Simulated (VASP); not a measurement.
**Energy of FeSi₂ along an even scaling of the cell**

System: FeSi₂ (P4/mmm, 3 atoms in the cell).
Method: Kohn-Sham DFT of a periodic cell, PBE, VASP PAW PBE potentials, recommended, spin-polarised (VASP 6.6.1).

The 7 runs differ only in the geometry, by an even scaling of the cell at fixed fractional positions. The structure derives from an entry of the Crystallography Open Database.

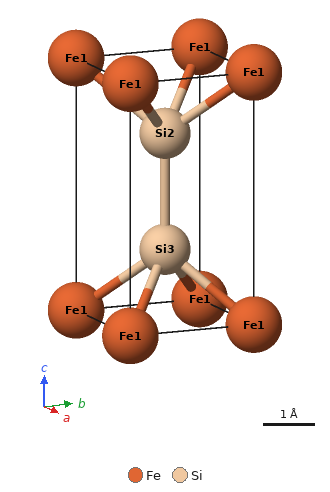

Figure 1. The structure of run 4 (ball-and-stick view of the cell of the calculation, seen slightly off an axis; atoms are numbered from 1 in the order of the input).

### INCAR of run 4
```
PREC     = Accurate       # precision mode
ENCUT    = 520            # plane-wave cutoff, eV
EDIFF    = 1E-7           # SCF threshold, eV
ISMEAR   = -1             # smearing method
SIGMA    = 0.05           # smearing width, eV
LREAL    = F              # projectors in reciprocal space
LASPH    = T              # aspherical terms in the spheres
NELM     = 100            # most SCF steps
ALGO     = Normal         # electronic algorithm
ISIF     = 2              # what is computed and relaxed
LWAVE    = F              # write WAVECAR
LCHARG   = F              # write CHGCAR
ISPIN    = 2              # spin polarisation
MAGMOM   = 3 0 0          # initial moments
LORBIT   = 11             # projections on sites
LMAXMIX  = 4              # l up to which the mixer works
GGA      = PE             # functional
NBANDS   = 19             # bands
```

### KPOINTS of run 4
```
regular mesh
0
Gamma
  10 10 5
```

### POSCAR of run 4
```
FeSi2
1.0
    2.6840000000      0.0000000000      0.0000000000
    0.0000000000      2.6840000000      0.0000000000
    0.0000000000      0.0000000000      5.1280000000
Fe Si
1 2
Direct
    0.0000000000      0.0000000000      0.0000000000
    0.5000000000      0.5000000000      0.7300000000
    0.5000000000      0.5000000000      0.2700000000
```

Command:
```bash
cat potpaw_PBE.64/Fe/POTCAR potpaw_PBE.64/Si/POTCAR > POTCAR
mpirun -np 1 vasp_std > vasp.out
```

Run 5 has the same physical settings and fractional positions; its lattice vectors (Å) are:
```
   2.701775    0.000000    0.000000
   0.000000    2.701775    0.000000
   0.000000    0.000000    5.161961
```

### Results, with one run withheld

```csv
run,volume per atom (Å³),"free energy per atom, from the lowest run given (meV)",pressure (GPa)
1,11.575,49.08,18.34
2,11.821,25.11,12.93
3,12.068,9.03,8.08
4,12.314,0.00,3.73
5,12.560,?,?
6,12.806,0.28,−3.64
7,13.053,8.26,−6.68
```

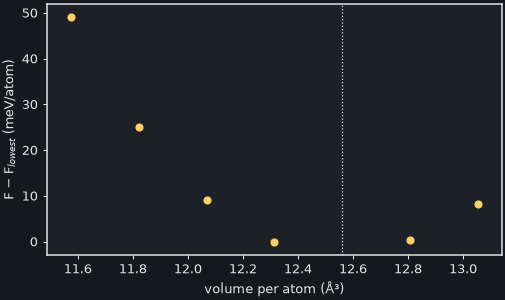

Figure 2. Free energy per atom of the runs given; the dotted line marks run 5.

What should run 5 give?

A cubic polynomial in V^(−2/3) (the Birch–Murnaghan form), fitted to the 6 runs given, misses them by at most 0.02 meV per atom. With x = V^(−2/3) − 0.18813 Å⁻², it reads F = 1.5777 + 2878.1 x + 4.9044e+05 x² + 9.7701e+05 x³ (meV per atom). At run 5 it gives −2.67 meV per atom, and the run itself gives −2.70. The slope of the fit gives a pressure −dF/dV of −0.15 GPa there, and the run prints −0.17 GPa. The fit has its minimum at 12.550 Å³ per atom, where V d²F/dV² gives 187 GPa. Cell shape and fractional positions are held, so this is the stiffness under even scaling; the relaxed bulk modulus wasn't computed.

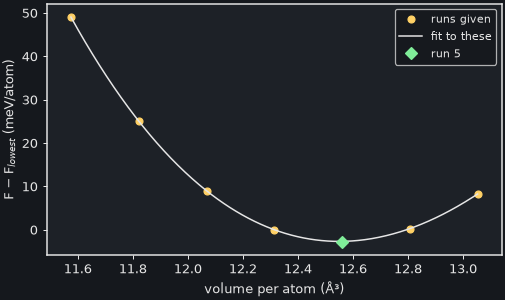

Figure 3. The fit and the withheld run.

### OSZICAR and lines of OUTCAR (run 5)
```
N       E                     dE             d eps       ncg     rms          rms(c)
DAV:   1     0.610614496219E+02    0.61061E+02   -0.67320E+03  4876   0.819E+02
DAV:   2    -0.170138131065E+02   -0.78075E+02   -0.67372E+02  4956   0.179E+02
DAV:   3    -0.210298517067E+02   -0.40160E+01   -0.38655E+01  6068   0.442E+01
DAV:   4    -0.210948626731E+02   -0.65011E-01   -0.64813E-01  5798   0.494E+00
DAV:   5    -0.210960601496E+02   -0.11975E-02   -0.11973E-02  5782   0.774E-01    0.183E+01
DAV:   6    -0.245924436746E+02   -0.34964E+01   -0.13620E+01  5544   0.742E+01    0.197E+01
DAV:   7    -0.202772223542E+02    0.43152E+01   -0.96699E+00  6223   0.653E+01    0.569E+00
DAV:   8    -0.202706633979E+02    0.65590E-02   -0.36727E-01  5992   0.664E+00    0.213E+00
DAV:   9    -0.202546191635E+02    0.16044E-01   -0.32980E-02  6863   0.258E+00    0.122E+00
DAV:  10    -0.202517603151E+02    0.28588E-02   -0.33497E-03  7090   0.613E-01    0.472E-01
DAV:  11    -0.202513579987E+02    0.40232E-03   -0.78536E-04  5940   0.220E-01    0.144E-01
DAV:  12    -0.202514301378E+02   -0.72139E-04   -0.16060E-04  6660   0.150E-01    0.568E-02
DAV:  13    -0.202514444646E+02   -0.14327E-04   -0.19924E-05  7275   0.513E-02    0.404E-02
DAV:  14    -0.202514575534E+02   -0.13089E-04   -0.74462E-06  6870   0.459E-02    0.183E-02
DAV:  15    -0.202514639815E+02   -0.64282E-05   -0.40025E-06  6951   0.285E-02    0.139E-02
DAV:  16    -0.202514669965E+02   -0.30150E-05   -0.11023E-06  7342   0.170E-02    0.113E-02
DAV:  17    -0.202514715550E+02   -0.45585E-05   -0.44172E-06  6695   0.439E-02    0.499E-03
DAV:  18    -0.202514724002E+02   -0.84520E-06   -0.19640E-06  7304   0.200E-02    0.120E-03
DAV:  19    -0.202514724980E+02   -0.97785E-07   -0.15033E-07  4560   0.337E-03
   1 F= -.20251472E+02 E0= -.20247043E+02  d E =-.885975E-02  mag=     0.1097
[... from OUTCAR:]
  free energy    TOTEN  =       -20.25147250 eV
  energy without entropy =      -20.24261275  energy(sigma->0) =      -20.24704262
 E-fermi :   9.7686     XC(G=0): -11.8931     alpha+bet :-16.8443
  free  energy   TOTEN  =       -20.2514724980 eV
  energy  without entropy=      -20.2426127461  energy(sigma->0) =      -20.24704262
```

Wall-clock times with 3 atoms in the input: PBE equation of state (6 runs), 56 s to 1.8 min each; PBE single point, 90 s. They ran on one MPI rank of Intel Xeon Platinum 8488C (Sapphire Rapids). Each time covers all that its run computed. The hosts were shared with other jobs, which can slow a run.
